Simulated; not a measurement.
**Density-of-states calculation, with input and output: YbCu$_{2}$Si$_{2}$ (part 1 of 2)**

The run: density-of-states calculation of YbCu$_{2}$Si$_{2}$ (5 atoms in the cell). Method and program: DFT PBE+U, spin-orbit coupling, plane waves, PAW, Ueff = 6 eV on Yb f.

The structure derives from a Materials Project entry. Figures and captions count atoms from 1; the log counts them from 0 in places.

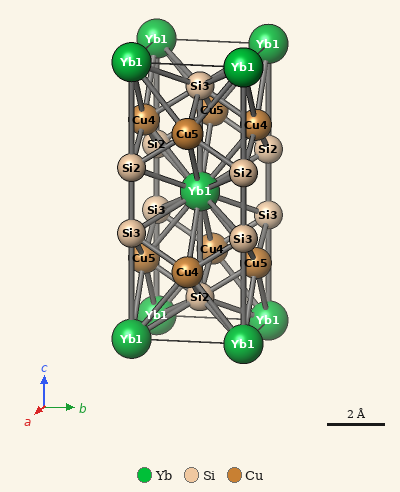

**Figure 1.** The structure as given in the input (ball-and-stick view of the cell 2 times as large as that of the calculation, set on its symmetry axes, seen slightly off an axis; atoms are numbered from 1 in the order of the input).

Input file:
```yaml
crystal:
  lattice:
    - [-2.0154491029, 2.0154491029, 4.9746888184]
    - [2.0154491029, -2.0154491029, 4.9746888184]
    - [2.0154491029, 2.0154491029, -4.9746888184]
  atoms:
    - { symbol: Yb, position: [0.0, 0.0, 0.0] }
    - { symbol: Si, position: [0.6187241953, 0.6187241953, 0.0] }
    - { symbol: Si, position: [0.3812758047, 0.3812758047, 0.0] }
    - { symbol: Cu, position: [0.75, 0.25, 0.5] }
    - { symbol: Cu, position: [0.25, 0.75, 0.5] }
basis:
  ecutwfc: 420
  ecutrho_ratio: 4
kpoints:
  mp_grid: { grid: [14, 14, 14] }
hamiltonian:
  xc: pbe
  hubbard: { sites: [{ species: Yb, l: f, u_eff: 6.0 }] }
scf:
  occupations: { method: gaussian, width: 0.05 }
output:
  forces: true
  stress: true
  eigenvalues: true
  populations: true
  hubbard: { sites: [{ species: Yb, l: f }] }
  dos: { projected: true, de: 0.02 }
magnetization:
  noncollinear: true
  spin_orbit: true
```

Command:
```bash
dft run input.yaml --threads 2 --pin off --max-ram 5120MiB --backend cpu --events-out ev --progress --plain --runs-dir out
```

The program's output:
```
basis.fft_grid_basis auto: the FFT boxes are laid along the combinations [[1, 0, 1], [0, 1, 1], [0, 0, 1]] of the cell's own vectors, 4.031, 4.031 and 5.733 Å long. The dense box has 27×27×40 points. Along the cell's own vectors, as sized, it would have 40×40×40, 2.19 times as many. Of the 16 symmetry operations that the crystal satisfies within crystal.symmetry.tolerance (time reversal apart; of a slab, those that keep its plane) the dense box along the cell's own vectors carries 16, and the one as laid loses 12 of those. basis.fft_grid_basis: typed keeps the cell's own vectors: state it where this run's energies or levels are differenced outside the engine with another run's, or held beside a run that keeps those vectors.
Yb: projections on atomic orbitals take those of the free atom [Kr 4d10] 4f14 5s2 5p6 5d0 6s2, of charge +0.00 (hamiltonian.pseudopotentials.projection_atoms); the dataset's partial waves leave at most 1.3e-4 of an orbital's norm unspanned inside its sphere
Si: projections on atomic orbitals take those of the free atom [Ne] 3s2 3p2, of charge +0.00 (hamiltonian.pseudopotentials.projection_atoms); the dataset's partial waves leave at most 5.1e-12 of an orbital's norm unspanned inside its sphere
Cu: projections on atomic orbitals take those of the free atom [Ne] 3s2 3p6 3d10 4s1, of charge +0.00 (hamiltonian.pseudopotentials.projection_atoms); the dataset's partial waves leave at most 2.0e-9 of an orbital's norm unspanned inside its sphere
Engine: dft, x86_64-unknown-linux-gnu
Pseudopotentials: kind: paw_fr
Pseudopotential: Yb, paw_fr, valence charge 24, recommended cutoff 420 eV (normal), Yb.paw#standard-fr
Pseudopotential: Si, paw_fr, valence charge 4, recommended cutoff 420 eV (normal), Si.paw#standard-fr
Pseudopotential: Cu, paw_fr, valence charge 19, recommended cutoff 420 eV (normal), Cu.paw#standard-fr
Functional definition: PBE
  parameter kappa = 0.804
  parameter beta = 0.06672455060314922
  exchange = pbe_x(kappa = kappa, mu = beta*pi^2/3)
  correlation = pbe_c(beta = beta)
non-collinear run that drives no moment, with spin-orbit: no starting moment large enough to seed its density (crystal.atoms[].spin), no starting occupations that ask for one, no magnetisation constraint and no magnetic field, so the semilocal B_xc is pinned to zero
Crystal: 5 atoms, lattice volume = 80.829 Å³
Basis set: ecut = 420 eV, 1621 PW (Γ), FFT grids on a1+a3, a2+a3, a3, exchange–correlation on 54×54×80 points (8 copies of the dense FFT grid, shifted against one another)
Bands: 84, of which v1, the nominal top of the filled ones, is band 70 counted from 1 (69 counted from 0)
Symmetry: 16 space group operations + 16 with time reversal
Magnetic group: BNS 139.532 (UNI 1192), of the structure as read, at distance tolerance 4.3e-5 Å
k-points: 244 of 2744
Projection manifold: j_resolved (fully-relativistic pseudo-atomic orbitals)
Non-local potential: Yb, projectors of the file, l = 0: 3, l = 1: 4, l = 2: 4, l = 3: 6
Non-local potential: Si, projectors of the file, l = 0: 2, l = 1: 4, l = 2: 4
Non-local potential: Cu, projectors of the file, l = 0: 3, l = 1: 4, l = 2: 6, l = 3: 2
PAW form: soft (Blöchl's): semilocal exchange-correlation on the pseudo side does not see the compensation charge
PAW one-centre angular grid: Yb, 590 points (default); XC on 64 Gauss nodes
PAW one-centre angular grid: Si, 110 points (default); XC on 64 Gauss nodes
PAW one-centre angular grid: Cu, 590 points (default); XC on 64 Gauss nodes
Initial density: superposition of atomic densities (chi_scale 0.1, normalization cell)
Initial wavefunctions: pseudopotential atomic-orbital guess
Functional: x = pbe(κ = 0.804, μ = 0.2195149727645171), c = pbe(β = 0.06672455060314922)
SCF iter   1: F=—  HF=-28341.258306 eV  |F-HF|=—  |Δ(HF+E_count)|=         —  Δρ=3.06e-1  dr2=6.17e1  dr2_m=0.00e0 (ungated)  ethr=3.10e-3  |M|=0.00e0 ∫|m|=0.00e0 μB  |m|>n=0.0e0 m-floor=0.0e0 τ_xc=0.0e0  β_m=0.30  ⟨swp⟩=7.0  Hψ=106998  notcnv=0  defer=148
preconditioner: auto → Kerker (q_TF=auto, 2.664 Å⁻¹)  [metal: Δε(μ)=0.006 eV  Ē_g=8.765 eV  σ=0.050 eV  W_gap=0.07  n_scr=32 (ndim 8)  ℏωp=29.8 eV  f_vac=0.000  D(μ)=3.30/eV (n_scr^D=32)]
spin=Noncollinear: Kerker preconditioning applied to the charge; magnetization (m_x, m_y, m_z) channels mix plain (no charge-response kernel on spin).
SCF iter   2: F=—  HF=-28337.773465 eV  |F-HF|=—  |Δ(HF+E_count)|=    3.48e0  Δρ=1.10e-1  dr2=4.87e0  dr2_m=0.00e0 (ungated)  ethr=3.10e-3  |M|=0.00e0 ∫|m|=0.00e0 μB  |m|>n=0.0e0 m-floor=0.0e0 τ_xc=0.0e0  β_m=0.26  ⟨swp⟩=4.4  Hψ=58948  notcnv=0  defer=1886
SCF iter   3: F=—  HF=-28335.886855 eV  |F-HF|=—  |Δ(HF+E_count)|=    1.89e0  Δρ=3.39e-2  dr2=1.09e0  dr2_m=0.00e0 (ungated)  ethr=3.10e-3  |M|=0.00e0 ∫|m|=0.00e0 μB  |m|>n=0.0e0 m-floor=0.0e0 τ_xc=0.0e0  β_m=0.32  ⟨swp⟩=3.1  Hψ=43758  notcnv=0  defer=1902
SCF iter   4: F=—  HF=-28335.617755 eV  |F-HF|=—  |Δ(HF+E_count)|=   2.69e-1  Δρ=2.80e-2  dr2=7.56e-1  dr2_m=0.00e0 (ungated)  ethr=1.56e-3  |M|=0.00e0 ∫|m|=0.00e0 μB  |m|>n=0.0e0 m-floor=0.0e0 τ_xc=0.0e0  β_m=0.30  ⟨swp⟩=3.0  Hψ=38042  notcnv=0  defer=1920
SCF iter   5: F=—  HF=-28335.446622 eV  |F-HF|=—  |Δ(HF+E_count)|=   1.71e-1  Δρ=1.37e-2  dr2=2.04e-1  dr2_m=0.00e0 (ungated)  ethr=1.08e-3  |M|=0.00e0 ∫|m|=0.00e0 μB  |m|>n=0.0e0 m-floor=0.0e0 τ_xc=0.0e0  β_m=0.50  ⟨swp⟩=3.1  Hψ=41818  notcnv=0  defer=1906
SCF iter   6: F=—  HF=-28335.473011 eV  |F-HF|=—  |Δ(HF+E_count)|=   2.64e-2  Δρ=2.08e-2  dr2=2.15e-1  dr2_m=0.00e0 (ungated)  ethr=2.92e-4  |M|=0.00e0 ∫|m|=0.00e0 μB  |m|>n=0.0e0 m-floor=0.0e0 τ_xc=0.0e0  β_m=0.75  ⟨swp⟩=3.1  Hψ=36789  notcnv=0  defer=1906
SCF iter   7: F=—  HF=-28335.461729 eV  |F-HF|=—  |Δ(HF+E_count)|=   1.13e-2  Δρ=1.14e-2  dr2=7.27e-2  dr2_m=0.00e0 (ungated)  ethr=2.92e-4  |M|=0.00e0 ∫|m|=0.00e0 μB  |m|>n=0.0e0 m-floor=0.0e0 τ_xc=0.0e0  β_m=0.77  ⟨swp⟩=2.1  Hψ=28937  notcnv=0  defer=1890
SCF iter   8: F=—  HF=-28335.455814 eV  |F-HF|=—  |Δ(HF+E_count)|=   5.92e-3  Δρ=5.10e-3  dr2=1.68e-2  dr2_m=0.00e0 (ungated)  ethr=1.04e-4  |M|=0.00e0 ∫|m|=0.00e0 μB  |m|>n=0.0e0 m-floor=0.0e0 τ_xc=0.0e0  β_m=0.66  ⟨swp⟩=2.0  Hψ=26200  notcnv=0  defer=1890
SCF iter   9: F=—  HF=-28335.453835 eV  |F-HF|=—  |Δ(HF+E_count)|=   1.98e-3  Δρ=1.60e-3  dr2=1.83e-3  dr2_m=0.00e0 (ungated)  ethr=2.40e-5  |M|=0.00e0 ∫|m|=0.00e0 μB  |m|>n=0.0e0 m-floor=0.0e0 τ_xc=0.0e0  β_m=0.64  ⟨swp⟩=2.1  Hψ=27099  notcnv=0  defer=1890
SCF iter  10: F=—  HF=-28335.453619 eV  |F-HF|=—  |Δ(HF+E_count)|=   2.16e-4  Δρ=2.27e-4  dr2=4.68e-5  dr2_m=0.00e0 (ungated)  ethr=2.61e-6  |M|=0.00e0 ∫|m|=0.00e0 μB  |m|>n=0.0e0 m-floor=0.0e0 τ_xc=0.0e0  β_m=0.79  ⟨swp⟩=2.0  Hψ=31432  notcnv=0  defer=1890
SCF iter  11: F=—  HF=-28335.453610 eV  |F-HF|=—  |Δ(HF+E_count)|=   8.85e-6  Δρ=5.47e-5  dr2=3.07e-6  dr2_m=0.00e0 (ungated)  ethr=6.68e-8  |M|=0.00e0 ∫|m|=0.00e0 μB  |m|>n=0.0e0 m-floor=0.0e0 τ_xc=0.0e0  β_m=0.84  ⟨swp⟩=2.0  Hψ=34641  notcnv=0  defer=1890
SCF iter  12: F=—  HF=-28335.453611 eV  |F-HF|=—  |Δ(HF+E_count)|=   5.42e-7  Δρ=5.95e-5  dr2=2.88e-6  dr2_m=0.00e0 (ungated)  ethr=4.38e-9  |M|=0.00e0 ∫|m|=0.00e0 μB  |m|>n=0.0e0 m-floor=0.0e0 τ_xc=0.0e0  β_m=0.84  ⟨swp⟩=2.0  Hψ=33697  notcnv=0  defer=1890
SCF iter  13: F=—  HF=-28335.453611 eV  |F-HF|=—  |Δ(HF+E_count)|=   6.34e-8  Δρ=4.97e-5  dr2=1.57e-6  dr2_m=0.00e0 (ungated)  ethr=4.11e-9  |M|=0.00e0 ∫|m|=0.00e0 μB  |m|>n=0.0e0 m-floor=0.0e0 τ_xc=0.0e0  β_m=0.64  ⟨swp⟩=2.1  Hψ=32663  notcnv=0  defer=1890
SCF iter  14: F=—  HF=-28335.453610 eV  |F-HF|=—  |Δ(HF+E_count)|=   4.01e-7  Δρ=2.27e-5  dr2=3.59e-7  dr2_m=0.00e0 (ungated)  ethr=2.24e-9  |M|=0.00e0 ∫|m|=0.00e0 μB  |m|>n=0.0e0 m-floor=0.0e0 τ_xc=0.0e0  β_m=0.82  ⟨swp⟩=2.1  Hψ=29514  notcnv=0  defer=1890
SCF iter  15: F=-28335.453610 eV  HF=-28335.453610 eV  |F-HF|=4.60e-8  |Δ(HF+E_count)|=   8.30e-8  Δρ=7.59e-6  dr2=4.07e-8  dr2_m=0.00e0 (ungated)  ethr=1.43e-10  |M|=0.00e0 ∫|m|=0.00e0 μB  |m|>n=0.0e0 m-floor=0.0e0 τ_xc=0.0e0  ⟨swp⟩=13.3  Hψ=124519  notcnv=0
SCF 1 converged in 15 iterations: F = -28335.453610 eV  dr2 = 4.07e-8
  greatest PAW one-centre occupation: 1.000 electrons in one spin orbital (limit 2), on the Cu atom at site 4 (counted from 0), in its partial waves of l = 0
```

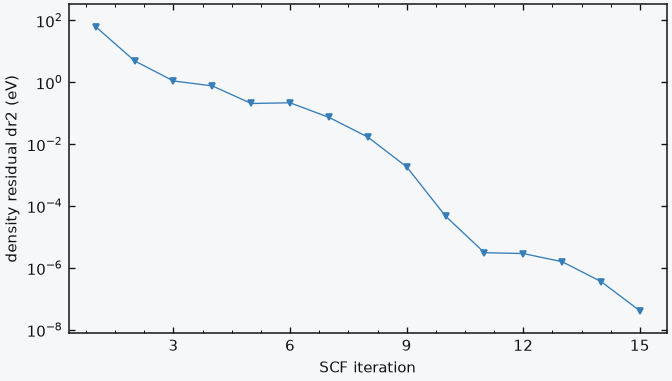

**Figure 2.** Convergence of the self-consistent field: density residual dr2 against the SCF iteration. The residual falls almost steadily, with no more than small rises.

```
SCF converged after 15 iterations
Magnetization: |M| = 0.0000 μB,  M = (+0.0000, +0.0000, +0.0000) μB
Absolute magnetization: 0.0000 μB (∫|m|)
  site 0: m = (+0.0000, +0.0000, +0.0000) μB, |m| = 0.0000 μB  (R = 1.27 Å)
  site 1: m = (+0.0000, +0.0000, +0.0000) μB, |m| = 0.0000 μB  (R = 0.97 Å)
  site 2: m = (+0.0000, +0.0000, +0.0000) μB, |m| = 0.0000 μB  (R = 0.97 Å)
  site 3: m = (+0.0000, +0.0000, +0.0000) μB, |m| = 0.0000 μB  (R = 0.99 Å)
  site 4: m = (+0.0000, +0.0000, +0.0000) μB, |m| = 0.0000 μB  (R = 0.99 Å)
Free energy (F): -28335.453610 eV
Harris-Foulkes:  -28335.453610 eV  (|F-HF|=4.60e-8)
Internal energy: -28335.451467 eV  (E = F + TS)
E sigma→0 (E₀):  -28335.452539 eV
Entropy (-TS):   -0.002143 eV (-0.429 meV/atom)
Fermi energy:    13.046175 eV
--- Per-component energies (eV) ---
  E_band       = -767.332462
  E_kinetic    = 1038.649589
  E_local      = -16234.196704  (includes V_loc(G=0)·N_el)
  E_nonlocal   = 1376.460534
  E_hartree    = 7205.698810
  E_xc         = -455.836227
  E_vxc        = -532.207025  (∫ρ·V_xc dr)
  E_hubbard    = 0.364629  (on-site DFT+U / exact-exchange correction)
  E_vhub       = -40.901212  (the Hubbard potential's part of the band-sum identity)
  E_paw        = -11718.534969  (= ΣΔE_a)
  E_vpaw       = -786.506772  (= ΣTr[D̂ρ^β])
  E_aug_tail   = 0.000557  (compensation charges beyond the density's cutoff)
  E_ewald      = -9548.057685
  E_smearing   = -0.002143  (= −TS)
  E_closure    = 0.000000  (closes the sum)
  Σ components = -28335.453610   (vs F -28335.453610, Δ=0.00e0)
--- Hubbard shell moments (per corrected site; Tr N, ν in electrons; μ in μ_B) ---
  shell 0: Tr N=13.8768  μ_S=(+0.0000, -0.0000, -0.0000)  μ_L=(-0.0000, +0.0000, -0.0000)  μ=(-0.0000, +0.0000, -0.0000)  ν=0.0146 along (-0.000, +0.000, +1.000)
```

Run time: the PBE+U single point with spin-orbit coupling behind this (5 atoms in its input) took 2.6 min of wall time on 2 threads of AMD EPYC 9R45 (Zen 5), with a peak memory of 4.1 GiB. The host was shared with other jobs. The program was a development build.
